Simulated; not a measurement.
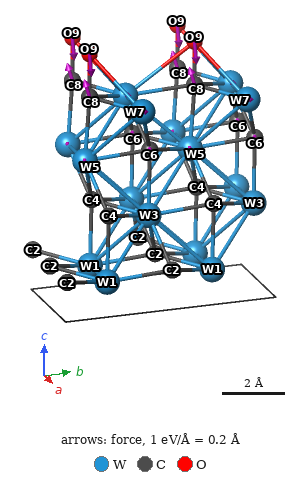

Starting geometry of a slab of composition W$_{4}$C$_{4}$O (cut from the P-6m2 phase) with the computed forces as purple arrows. A ball-and-stick model of the 2 × 2 repeat of the cell, outlined in the plane, without the vacuum, seen slightly off an axis.

Case: O put at a top C site. The slab is the (1 0 1) face of WC with O on it. 4 atoms are held fixed.

Method: DFT PBEsol, scalar-relativistic, plane waves, PAW. Settings: plane-wave cutoff 420 eV; k-point mesh 11 × 8 × 1; occupations gaussian; smearing width 0.1 eV; no spin polarisation; dipole correction; atoms relaxed in a fixed cell; force threshold 0.03 eV/Å; at most 70 steps.

Is this structure relaxed? If not, where do the atoms go?

It isn't relaxed: the largest force vector, on O9, is 3.86 eV/Å. The final displacements follow the starting forces only in part (cosine between the two patterns 0.42). O9 moves most: 0.89 Å at 67° to the normal (−c side). Largest moves by element: O 0.89 Å, C 0.19 Å, W 0.05 Å. The lattice vectors keep their values. Some distances before and after: W7–O9 2.862 → 3.453 Å, W7–O9 (another image) 2.679 → 2.103 Å, W7–C8 2.089 → 2.205 Å, W7–C8 (another image) 2.319 → 2.207 Å. Among the angles between lasting bonds that change: W7–C8–O9 96.9° → 145.6°, W5–C8–O9 175.9° → 134.2°, W7–C8–O9 97.7° → 67.1°. The energy falls by 1.764 eV per cell of the calculation in 9 accepted moves (10 points after the start). Largest force component: 3.8 eV/Å at the start, 0.02 eV/Å at the end. 1 step only repeated the SCF at the same geometry. Cost: 3.2 min on 2 threads of Intel(R) Xeon(R) 6975P-C (Granite Rapids), on a shared host, peak memory 0.83 GiB.

Limits of the set-up: the periodic images lie only 2.9 Å apart, so the values are limited by the cell's size.
